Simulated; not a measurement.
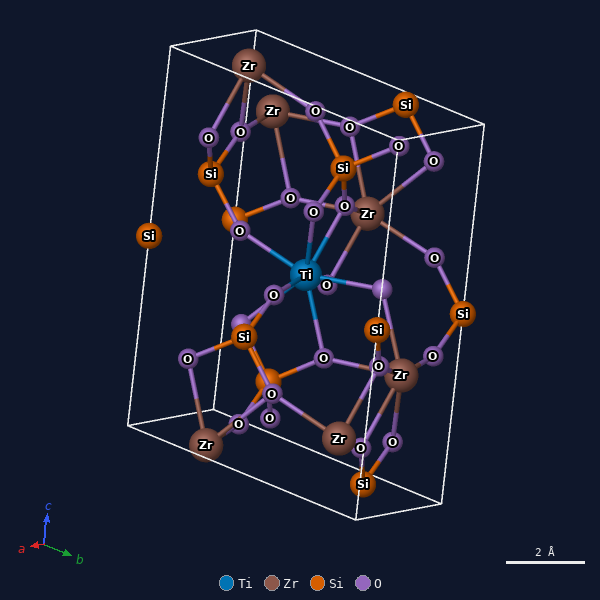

An orthographic ball-and-stick view of the structure, from a general direction. The lines enclose the supercell; boundary atoms appear with their images. The host is ZrSiO4, in a cell of 36 sites, and the cell is neutral.

Question: Which defect is modelled here, and what are its neighbours?

Answer: Titanium on a zirconium site (a substitutional impurity). It is bonded to eight O at about 2.1 to 2.2 Å. Some metal-metal contacts may not be counted.

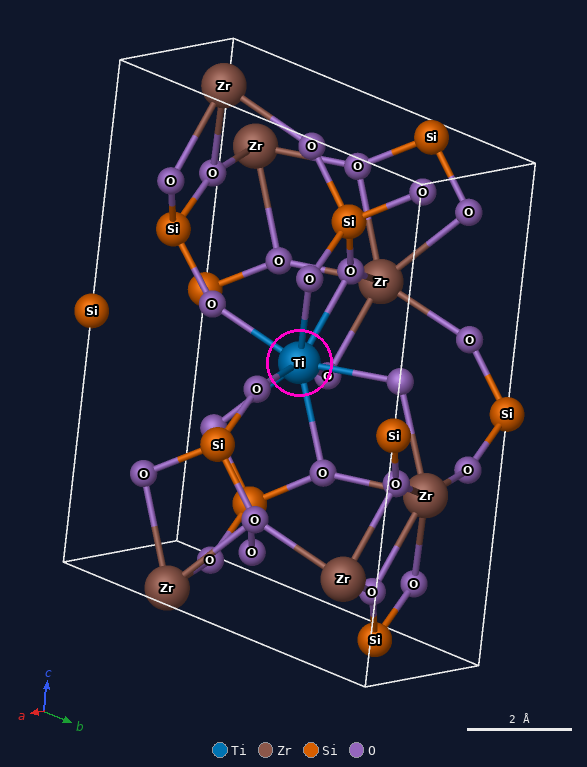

The same cell with a ring at the defect's site.

The atoms were relaxed in the host's cell with the program, DFT PBEsol, scalar-relativistic, plane waves, PAW.

The PBEsol relaxation behind this (36 atoms in its input) needed 20 s (wall time) on 8 threads of Arm Neoverse V1, with a peak memory of 1.5 GiB. The machine was shared with other jobs. The program was a development build.
